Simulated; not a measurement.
# Run report: ZrP, geometry relaxation

System: ZrP (P6₃/mmc, 4 atoms in the cell).
Method: DFT PBEsol, scalar-relativistic, plane waves, PAW, no spin polarisation.

The structure was made by swapping elements on the sites of another compound; it need not be a known phase. It belongs to a series of runs on one base structure; here: Hf -> Zr, N -> P on all its sites, cell and atoms relaxed. Figures and captions count atoms from 1; the log counts them from 0 in places.

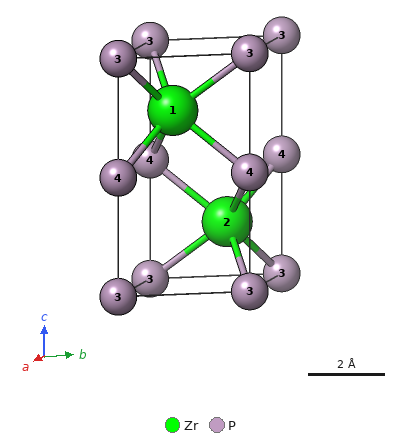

Fig. 1: The input geometry (ball-and-stick view of the cell of the calculation, seen slightly off an axis; atoms are numbered from 1 in the order of the input). An atom can appear more than once, as a periodic image. Near neighbours in the periodic cell (some may lie outside the picture): Zr has 6 P at 2.63 Å; P has 6 Zr at 2.63 Å.

**The input**
```yaml
crystal:
  lattice:
    - [3.6241876505, 0.0, 0.0]
    - [-1.8120938253, 3.1386385734, 0.0]
    - [0.0, 0.0, 6.3494283994]
  atoms:
    - { symbol: Zr, position: [0.6666666667, 0.3333333333, 0.75] }
    - { symbol: Zr, position: [0.3333333333, 0.6666666667, 0.25] }
    - { symbol: P, position: [0.0, 0.0, 0.0] }
    - { symbol: P, position: [0.0, 0.0, 0.5] }
basis:
  ecutwfc: 420
kpoints:
  mp_grid: { grid: [12, 12, 8] }
hamiltonian:
  xc: pbesol
scf:
  occupations: { method: gaussian, width: 0.1 }
output:
  forces: true
  stress: true
  eigenvalues: true
relax:
  adjacent_minimum: "off"
  f_tol: 0.01
  max_steps: 60
  cell: { stress_tol: 0.1 }
```

Run on 1 thread of Intel Xeon @ 2.50GHz (Skylake/Cascade Lake), 64 GiB of memory available, shared host.

Command:
```bash
dft run input.yaml --threads 1 --pin off --max-ram 2560MiB --backend cpu --events-out ev --progress --plain --runs-dir out
```

**What the program printed**
```
Engine: dft, x86_64-unknown-linux-gnu
Pseudopotentials: kind: paw
Pseudopotential: Zr, paw, valence charge 12, recommended cutoff 420 eV (normal), Zr.paw
Pseudopotential: P, paw, valence charge 5, recommended cutoff 420 eV (normal), P.paw
Functional definition: PBEsol
  exchange = pbesol_x
  correlation = pbesol_c
Crystal: 4 atoms, lattice volume = 72.225 Å³
Basis set: ecut = 420 eV, 1389 PW (Γ), exchange–correlation on 50×50×90 points (8 copies of the dense FFT grid, shifted against one another)
Bands: 21, of which v1, the nominal top of the filled ones, is band 17 counted from 1 (16 counted from 0)
Symmetry: 24 space group operations
Space group: P63/mmc (ITA 194), of the structure as read, at distance tolerance 4.2e-5 Å
k-points: 95 of 1152
Non-local potential: Zr, projectors of the file, l = 0: 3, l = 1: 2, l = 2: 2, l = 3: 2
Non-local potential: P, projectors of the file, l = 0: 2, l = 1: 2, l = 2: 2
PAW form: soft (Blöchl's): semilocal exchange-correlation on the pseudo side does not see the compensation charge
PAW frozen core: Zr, regenerated for the run's functional, and the local potential with it (the file was generated under x = pbe(κ = 0.804, μ = 0.2195149727645171), c = pbe(β = 0.06672455060314922))
PAW frozen core: P, regenerated for the run's functional, and the local potential with it (the file was generated under x = pbe(κ = 0.804, μ = 0.2195149727645171), c = pbe(β = 0.06672455060314922))
PAW one-centre angular grid: Zr, 590 points (default); XC on 64 Gauss nodes
PAW one-centre angular grid: P, 110 points (default); XC on 64 Gauss nodes
Initial density: superposition of atomic densities (neutral atoms: chi_scale 0, normalization atom), corrected by the library's trained network
Initial wavefunctions: pseudopotential atomic-orbital guess
Functional: x = pbesol(κ = 0.804, μ = 0.12345679012345678), c = pbesol(β = 0.046)
SCF iter   1: F=—  HF=-9742.701633 eV  |F-HF|=—  |Δ(HF+E_count)|=         —  Δρ=3.93e-3  dr2=4.90e-3  ethr=1.77e-3  ⟨swp⟩=5.8  Hψ=10067  notcnv=0
preconditioner: auto → Kerker (q_TF=auto, 2.406 Å⁻¹)  [metal: Δε(μ)=0.003 eV  Ē_g=6.455 eV  σ=0.100 eV  W_gap=0.02  n_scr=22 (ndim 8)  ℏωp=18.5 eV  f_vac=0.000  D(μ)=1.47/eV (n_scr^D=2)]
SCF iter   2: F=—  HF=-9742.701697 eV  |F-HF|=—  |Δ(HF+E_count)|=   6.34e-5  Δρ=2.16e-3  dr2=1.39e-3  ethr=1.44e-5  ⟨swp⟩=2.0  Hψ=3697  notcnv=0
SCF iter   3: F=—  HF=-9742.702155 eV  |F-HF|=—  |Δ(HF+E_count)|=   4.58e-4  Δρ=2.26e-4  dr2=2.19e-5  ethr=4.09e-6  ⟨swp⟩=2.6  Hψ=3248  notcnv=0
SCF iter   4: F=—  HF=-9742.702167 eV  |F-HF|=—  |Δ(HF+E_count)|=   1.22e-5  Δρ=4.55e-5  dr2=1.41e-6  ethr=6.45e-8  ⟨swp⟩=2.4  Hψ=3061  notcnv=0
iter 5 did not close the SCF: its close was put off for the readings that it lacked (scf_convergence_deferred on its scf_iter line)
SCF iter   5: F=-9742.702167 eV  HF=-9742.702167 eV  |F-HF|=1.94e-8  |Δ(HF+E_count)|=   1.12e-7  Δρ=1.06e-5  dr2=8.83e-8  ethr=4.13e-9  ⟨swp⟩=1.7  Hψ=2644  notcnv=0
SCF iter   6: F=-9742.702167 eV  HF=-9742.702167 eV  |F-HF|=4.93e-10  |Δ(HF+E_count)|=   7.38e-9  Δρ=1.69e-6  dr2=1.74e-9  ethr=2.60e-10  ⟨swp⟩=3.5  Hψ=8247  notcnv=0
SCF 1 converged in 6 iterations: F = -9742.702167 eV  dr2 = 1.74e-9
  greatest PAW one-centre occupation: 0.996 electrons in one spin orbital (limit 2), on the Zr atom at site 1 (counted from 0), in its partial waves of l = 0
relax step   1: F+E_penalty+E_count = -9742.70216683 eV  Δ(F+E_penalty+E_count) = +0.000e0 eV  max|allowed force component| = 5.551e-17 eV/Å  Δτ_max = 0.0000 Å  P = -0.242 GPa  Ω = 72.225 Å³  (6 SCF iters, dr2 threshold 1.00e-7 eV, accepted)
Crystal: 4 atoms, lattice volume = 72.146 Å³
Basis set: ecut = 420 eV, 1377 PW (Γ), exchange–correlation on 50×50×90 points (8 copies of the dense FFT grid, shifted against one another)
Initial density: handed on by an earlier stage of this run
Initial wavefunctions: those handed on with the density
iter 1 solved again at ethr=4.52e-6 eV; its pass at ethr=3.10e-3 eV (dr2=1.54e-3 eV) is discarded
SCF iter   1: F=—  HF=-9742.701616 eV  |F-HF|=—  |Δ(HF+E_count)|=         —  Δρ=1.45e-3  dr2=1.60e-3  ethr=4.52e-6  ⟨swp⟩=2.0  Hψ=13083  notcnv=0
preconditioner: auto → Kerker (q_TF=auto, 2.407 Å⁻¹)  [metal: Δε(μ)=0.031 eV  Ē_g=6.486 eV  σ=0.100 eV  W_gap=0.17  n_scr=22 (ndim 8)  ℏωp=18.5 eV  f_vac=0.000  D(μ)=1.43/eV (n_scr^D=2)]
SCF iter   2: F=—  HF=-9742.701239 eV  |F-HF|=—  |Δ(HF+E_count)|=   3.77e-4  Δρ=8.13e-4  dr2=5.52e-4  ethr=4.52e-6  ⟨swp⟩=1.2  Hψ=2014  notcnv=0
SCF iter   3: F=—  HF=-9742.701035 eV  |F-HF|=—  |Δ(HF+E_count)|=   2.04e-4  Δρ=9.00e-5  dr2=8.05e-6  ethr=1.62e-6  ⟨swp⟩=2.0  Hψ=2839  notcnv=0
SCF iter   4: F=—  HF=-9742.701037 eV  |F-HF|=—  |Δ(HF+E_count)|=   2.27e-6  Δρ=3.40e-5  dr2=9.17e-7  ethr=2.37e-8  ⟨swp⟩=2.7  Hψ=2871  notcnv=0
SCF iter   5: F=-9742.701037 eV  HF=-9742.701037 eV  |F-HF|=8.51e-10  |Δ(HF+E_count)|=   1.42e-7  Δρ=5.16e-6  dr2=1.71e-8  ethr=1.18e-9  ⟨swp⟩=5.7  Hψ=8511  notcnv=0
SCF 2 converged in 5 iterations: F = -9742.701037 eV  dr2 = 1.71e-8
relax step   2: F+E_penalty+E_count = -9742.70103688 eV  Δ(F+E_penalty+E_count) = +1.130e-3 eV  max|allowed force component| = 7.401e-17 eV/Å  Δτ_max = 0.0000 Å  P = -0.065 GPa  Ω = 72.146 Å³  energy of the carried Pulay correction = +2.080e-5 eV  (5 SCF iters, dr2 threshold 4.00e-7 eV, rejected (line search))
Crystal: 4 atoms, lattice volume = 72.061 Å³
iter 1 solved again at ethr=1.69e-6 eV; its pass at ethr=3.10e-3 eV (dr2=5.74e-4 eV) is discarded
SCF iter   1: F=—  HF=-9742.704720 eV  |F-HF|=—  |Δ(HF+E_count)|=         —  Δρ=8.18e-4  dr2=5.18e-4  ethr=1.69e-6  ⟨swp⟩=2.8  Hψ=12451  notcnv=0
preconditioner: auto → Kerker (q_TF=auto, 2.407 Å⁻¹)  [metal: Δε(μ)=0.028 eV  Ē_g=6.487 eV  σ=0.100 eV  W_gap=0.16  n_scr=22 (ndim 8)  ℏωp=18.6 eV  f_vac=0.000  D(μ)=1.39/eV (n_scr^D=2)]
SCF iter   2: F=—  HF=-9742.704596 eV  |F-HF|=—  |Δ(HF+E_count)|=   1.24e-4  Δρ=4.56e-4  dr2=1.76e-4  ethr=1.52e-6  ⟨swp⟩=1.3  Hψ=2019  notcnv=0
SCF iter   3: F=—  HF=-9742.704530 eV  |F-HF|=—  |Δ(HF+E_count)|=   6.67e-5  Δρ=5.26e-5  dr2=3.33e-6  ethr=5.18e-7  ⟨swp⟩=2.0  Hψ=2837  notcnv=0
SCF iter   4: F=—  HF=-9742.704532 eV  |F-HF|=—  |Δ(HF+E_count)|=   1.96e-6  Δρ=2.16e-5  dr2=3.31e-7  ethr=9.79e-9  ⟨swp⟩=2.0  Hψ=2843  notcnv=0
SCF iter   5: F=—  HF=-9742.704532 eV  |F-HF|=—  |Δ(HF+E_count)|=   4.81e-8  Δρ=3.07e-6  dr2=5.04e-9  ethr=9.73e-10  ⟨swp⟩=2.4  Hψ=2756  notcnv=0
SCF iter   6: F=—  HF=-9742.704532 eV  |F-HF|=—  |Δ(HF+E_count)|=  8.99e-10  Δρ=5.94e-7  dr2=1.94e-10  ethr=1.48e-11  ⟨swp⟩=2.2  Hψ=3032  notcnv=0
SCF iter   7: F=-9742.704532 eV  HF=-9742.704532 eV  |F-HF|=1.82e-12  |Δ(HF+E_count)|=  3.27e-11  Δρ=8.97e-8  dr2=6.39e-12  ethr=1.00e-12  ⟨swp⟩=4.6  Hψ=7096  notcnv=0
the search or the solves at the SCF's close seem to have found levels that the self-consistency loop had missed (the run counts 1). By its estimate they hold under 1e-12 electrons; where the run keeps them, the occupations were computed again with them
SCF 3 converged in 7 iterations: F = -9742.704532 eV  dr2 = 6.39e-12
relax step   3: F+E_penalty+E_count = -9742.70453169 eV  Δ(F+E_penalty+E_count) = -2.365e-3 eV  max|allowed force component| = 1.850e-17 eV/Å  Δτ_max = 0.0000 Å  P = +0.094 GPa  Ω = 72.061 Å³  energy of the carried Pulay correction = +3.350e-5 eV  (7 SCF iters, accepted)
Crystal: 4 atoms, lattice volume = 72.128 Å³
iter 1 solved again at ethr=3.67e-9 eV; its pass at ethr=3.10e-3 eV (dr2=1.25e-6 eV) is discarded
SCF iter   1: F=—  HF=-9742.704528 eV  |F-HF|=—  |Δ(HF+E_count)|=         —  Δρ=3.13e-5  dr2=9.00e-7  ethr=3.67e-9  ⟨swp⟩=2.8  Hψ=11660  notcnv=0
preconditioner: auto → Kerker (q_TF=auto, 2.407 Å⁻¹)  [metal: Δε(μ)=0.029 eV  Ē_g=6.482 eV  σ=0.100 eV  W_gap=0.16  n_scr=22 (ndim 8)  ℏωp=18.5 eV  f_vac=0.000  D(μ)=1.39/eV (n_scr^D=2)]
SCF iter   2: F=—  HF=-9742.704532 eV  |F-HF|=—  |Δ(HF+E_count)|=   4.26e-6  Δρ=1.80e-5  dr2=3.15e-7  ethr=2.65e-9  ⟨swp⟩=2.0  Hψ=2429  notcnv=0
SCF iter   3: F=-9742.704532 eV  HF=-9742.704532 eV  |F-HF|=8.61e-9  |Δ(HF+E_count)|=   1.08e-7  Δρ=3.81e-6  dr2=1.82e-8  ethr=8.52e-11  ⟨swp⟩=3.4  Hψ=9018  notcnv=0
SCF 4 converged in 3 iterations: F = -9742.704532 eV  dr2 = 1.82e-8
relax step   4: F+E_penalty+E_count = -9742.70453215 eV  Δ(F+E_penalty+E_count) = -4.603e-7 eV  max|allowed force component| = 3.932e-17 eV/Å  Δτ_max = 0.0000 Å  P = -0.039 GPa  Ω = 72.128 Å³  energy of the carried Pulay correction = +2.095e-5 eV  (3 SCF iters, dr2 threshold 2.90e-8 eV, accepted)
Initial wavefunctions: pseudopotential atomic-orbital guess (no wavefunctions were taken with the density)
iter 1 solved again at ethr=3.44e-9 eV; its pass at ethr=3.10e-3 eV (dr2=1.17e-6 eV) is discarded
SCF iter   1: F=—  HF=-9742.704511 eV  |F-HF|=—  |Δ(HF+E_count)|=         —  Δρ=8.62e-6  dr2=2.22e-8  ethr=3.44e-9  ⟨swp⟩=4.2  Hψ=16920  notcnv=0
SCF iter   2: F=—  HF=-9742.704515 eV  |F-HF|=—  |Δ(HF+E_count)|=   4.53e-6  Δρ=4.83e-6  dr2=9.80e-9  ethr=6.52e-11  ⟨swp⟩=1.4  Hψ=2205  notcnv=0
SCF iter   3: F=—  HF=-9742.704515 eV  |F-HF|=—  |Δ(HF+E_count)|=   1.03e-9  Δρ=7.88e-7  dr2=2.57e-10  ethr=2.88e-11  ⟨swp⟩=2.0  Hψ=2841  notcnv=0
SCF iter   4: F=-9742.704515 eV  HF=-9742.704515 eV  |F-HF|=1.09e-11  |Δ(HF+E_count)|=  4.18e-11  Δρ=1.27e-7  dr2=1.17e-11  ethr=1.00e-12  ⟨swp⟩=5.2  Hψ=8442  notcnv=0
SCF 5 converged in 4 iterations: F = -9742.704515 eV  dr2 = 1.17e-11
relax step   5: F+E_penalty+E_count = -9742.70451543 eV  Δ(F+E_penalty+E_count) = +1.671e-5 eV  max|allowed force component| = 1.850e-17 eV/Å  Δτ_max = 0.0000 Å  P = -0.039 GPa  Ω = 72.128 Å³  stress off target by 4.24e-2 GPa  SCF on the basis re-selected at this cell (its energy is not comparable with the rows above)  (4 SCF iters)
```

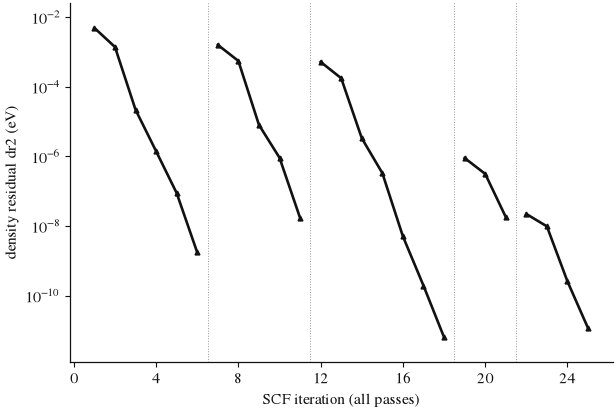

Fig. 2: Convergence of the self-consistent field: density residual dr2 against the SCF iteration. The dotted lines part the SCF passes of the relaxation: geometry steps, rejected trials and re-solves on a re-selected basis. The 5 passes take 3 to 7 iterations each, 25 in all.

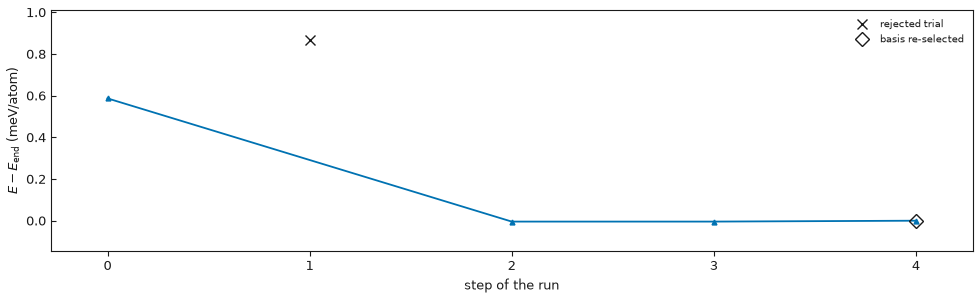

Fig. 3: Progress of the relaxation, step by step (the first geometry is step 0 here and step 1 in the log).

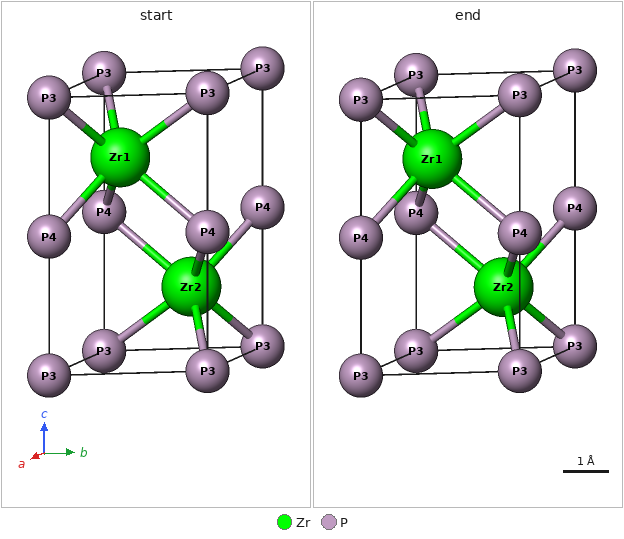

Fig. 4: Before (left) and after (right) the relaxation, at one scale (ball-and-stick view of the cell of the calculation, seen slightly off an axis). Over 3 geometry steps the energy falls by 0.6 meV per atom. All forces vanish by symmetry, so only the cell relaxes. The pressure goes from −0.24 to −0.04 GPa. The line search rejected the trial step at point 1 (counted from 0) and went back. The atoms keep their places relative to the cell (all moves are under 0.005 Å). Cell: a = b 3.624 → 3.635 Å (+0.3 %), c 6.349 → 6.303 Å (−0.7 %). Volume −0.1 %. The space group stays P6_3/mmc (No. 194). A last SCF at the same geometry on a re-selected plane-wave basis shifts the energy by +0.0 meV per atom. (Atoms are counted from 1 in the order of the input.)

```
basis re-selected at this cell: Δ(F+E_penalty+E_count) = +1.671e-5 eV, ΔP = -0.000 GPa vs the last step (what re-selecting the basis moved, of the pressure what is left beyond the Pulay correction that the steps carried, after the strain that the cell walked since its last selection, with what the two solves' SCF thresholds leave and, on support functions, any second-order correction that the steps lacked; it is no measure of the basis error at this ecutwfc). This SCF's stress stands 4.24e-2 GPa from its target on what of the cell is left free (relax.cell.stress_tol is 1.00e-1 GPa) and its largest allowed force component is 1.85e-17 eV/Å (relax.f_tol is 1.00e-2 eV/Å): within both
SCF converged after 4 iterations
Free energy (F): -9742.704515 eV
Harris-Foulkes:  -9742.704515 eV  (|F-HF|=1.09e-11)
Internal energy: -9742.697559 eV  (E = F + TS)
E sigma→0 (E₀):  -9742.701037 eV
Entropy (-TS):   -0.006957 eV (-1.739 meV/atom)
Fermi energy:    13.506218 eV
--- Per-component energies (eV) ---
  E_band       = -151.951126
  E_kinetic    = 814.397816
  E_local      = -1385.340885  (includes V_loc(G=0)·N_el)
  E_nonlocal   = 230.514797
  E_hartree    = 437.575205
  E_xc         = -447.935728
  E_vxc        = -508.635832  (∫ρ·V_xc dr)
  E_paw        = -6908.354746  (= ΣΔE_a)
  E_vpaw       = -178.037409  (= ΣTr[D̂ρ^β])
  E_aug_tail   = 0.000053  (compensation charges beyond the density's cutoff)
  E_ewald      = -2483.977704
  E_core_change = 0.423633  (= ΣΔE_core)
  E_smearing   = -0.006957  (= −TS)
  E_closure    = 0.000000  (closes the sum)
  Σ components = -9742.704515   (vs F -9742.704515, Δ=0.00e0)
--- Forces (eV/Å), atoms counted from 1 ---
  atom   1  Zr    -0.00000000     0.00000000     0.00000000
  atom   2  Zr     0.00000000    -0.00000000     0.00000000
  atom   3  P      0.00000000     0.00000000     0.00000000
  atom   4  P      0.00000000     0.00000000     0.00000000
  max |Σ_I F_I| component: 3.94e-30 eV/Å
--- Stress (GPa, compression-positive) ---
       -0.042445       0.000000       0.000000
        0.000000      -0.042445       0.000000
        0.000000       0.000000      -0.032936
  P = ⅓ Tr σ = -0.0393 GPa (-0.393 kbar)
--- Band table (eV; the first three rows and the last of 95) ---
  k-point 0: bands = ["-35.6198", "-35.5998", "-13.9421", "-13.6536", "-13.6069", "-13.6069", "-13.5831", "-13.5831", "1.0588", "3.5806", "6.8915", "10.5785", "10.5785", "11.9053", "11.9053", "12.3153", "13.1634", "13.1634", "13.5554", "13.5554", "14.0723"]
  k-point 1: bands = ["-35.6190", "-35.6006", "-13.9315", "-13.6650", "-13.6060", "-13.6060", "-13.5840", "-13.5840", "1.1232", "3.4036", "7.1269", "10.5903", "10.5903", "11.7297", "11.7297", "11.9660", "13.4057", "13.4057", "13.6451", "13.6451", "14.2686"]
  k-point 2: bands = ["-35.6169", "-35.6028", "-13.9011", "-13.6972", "-13.6035", "-13.6035", "-13.5866", "-13.5866", "1.3133", "2.9859", "7.7203", "10.6335", "10.6335", "11.2041", "11.4088", "11.4088", "13.8946", "13.8946", "13.9003", "13.9003", "14.6423"]
  k-point 94: bands = ["-35.5853", "-35.5853", "-13.8212", "-13.8212", "-13.8141", "-13.8141", "-13.6792", "-13.6792", "3.2100", "3.2100", "8.2847", "8.2847", "9.9618", "9.9618", "10.0519", "10.0519", "14.3053", "14.3053", "15.2790", "15.2790", "15.9635"]
--- Relaxed structure (4 steps of the walk, 3 accepted, 1 SCFs on fresh bases) ---
  F+E_penalty+E_count = -9742.70451543 eV   max|allowed force component| = 1.850e-17 eV/Å   (the final SCF, on the basis selected at the relaxed cell)
  cell:  # Å, volume = 72.1283 Å³
    - [3.635159777169624, 2.895482094362396e-11, 0.0]
    - [-1.8175798886098877, 3.1481407138297963, 0.0]
    - [0.0, 0.0, 6.302718842201601]
  atoms:
    - { symbol: Zr, position: [0.6666666666666669, 0.3333333333333334, 0.75] }
    - { symbol: Zr, position: [0.3333333333333334, 0.6666666666666669, 0.25] }
    - { symbol: P, position: [6.397410237787475e-35, 1.1425467918235673e-35, 6.319236627955196e-37] }
    - { symbol: P, position: [7.354428642997114e-35, 1.1745061426366508e-35, 0.5] }
```

**Trajectory as extended XYZ (Å, eV, eV/Å), 5 frames, from step=1 to step=5**
```
4
Lattice="3.6242 0.0000 0.0000 -1.8121 3.1386 0.0000 0.0000 0.0000 6.3494" Properties=species:S:1:pos:R:3:forces:R:3 step=1 energy=-9742.70217 pressure_GPa=-0.24
Zr    1.8121    1.0462    4.7621    0.0000   0.0000   0.0000
Zr    0.0000    2.0924    1.5874    0.0000   0.0000   0.0000
P     0.0000    0.0000    0.0000    0.0000   0.0000   0.0000
P     0.0000    0.0000    3.1747    0.0000   0.0000   0.0000
4
Lattice="3.6508 0.0000 0.0000 -1.8254 3.1617 0.0000 0.0000 0.0000 6.2505" Properties=species:S:1:pos:R:3:forces:R:3 step=2 energy=-9742.70104 pressure_GPa=-0.06 accepted=F
Zr    1.8254    1.0539    4.6878    0.0000   0.0000   0.0000
Zr    0.0000    2.1078    1.5626    0.0000   0.0000   0.0000
P     0.0000    0.0000    0.0000    0.0000   0.0000   0.0000
P     0.0000    0.0000    3.1252    0.0000   0.0000   0.0000
4
Lattice="3.6336 0.0000 0.0000 -1.8168 3.1468 0.0000 0.0000 0.0000 6.3024" Properties=species:S:1:pos:R:3:forces:R:3 step=3 energy=-9742.70453 pressure_GPa=0.09
Zr    1.8168    1.0489    4.7268    0.0000   0.0000   0.0000
Zr    0.0000    2.0978    1.5756    0.0000   0.0000   0.0000
P     0.0000    0.0000    0.0000    0.0000   0.0000   0.0000
P     0.0000    0.0000    3.1512    0.0000   0.0000   0.0000
4
Lattice="3.6352 0.0000 0.0000 -1.8176 3.1481 0.0000 0.0000 0.0000 6.3027" Properties=species:S:1:pos:R:3:forces:R:3 step=4 energy=-9742.70453 pressure_GPa=-0.04
Zr    1.8176    1.0494    4.7270    0.0000   0.0000   0.0000
Zr    0.0000    2.0988    1.5757    0.0000   0.0000   0.0000
P     0.0000    0.0000    0.0000    0.0000   0.0000   0.0000
P     0.0000    0.0000    3.1514    0.0000   0.0000   0.0000
4
Lattice="3.6352 0.0000 0.0000 -1.8176 3.1481 0.0000 0.0000 0.0000 6.3027" Properties=species:S:1:pos:R:3:forces:R:3 step=5 energy=-9742.70451 pressure_GPa=-0.04
Zr    1.8176    1.0494    4.7270    0.0000   0.0000   0.0000
Zr    0.0000    2.0988    1.5757    0.0000   0.0000   0.0000
P     0.0000    0.0000    0.0000    0.0000   0.0000   0.0000
P     0.0000    0.0000    3.1514    0.0000   0.0000   0.0000
```

**Summary**

```json
{"quantity": "outcome", "value": "converged"}
{"quantity": "space group (tolerance 0.01 Å)", "value": "P6₃/mmc (194)"}
{"quantity": "electrons treated", "value": "34"}
{"quantity": "free energy", "value": "−9742.7045 eV"}
{"quantity": "Fermi energy", "value": "13.506 eV"}
{"quantity": "gap on the k-point mesh", "value": "none (metallic)"}
{"quantity": "pressure", "value": "−0.04 GPa"}
{"quantity": "final volume", "value": "72.13 Å³"}
{"quantity": "largest force (length of the vector) at the end", "value": "under 0.001 eV/Å"}
{"quantity": "final cell", "value": "a = 3.635 Å, b = 3.635 Å, c = 6.303 Å, α = 90.00°, β = 90.00°, γ = 120.00°"}
{"quantity": "wall time", "value": "48 s"}
{"quantity": "peak memory", "value": "0.5 GiB"}
```
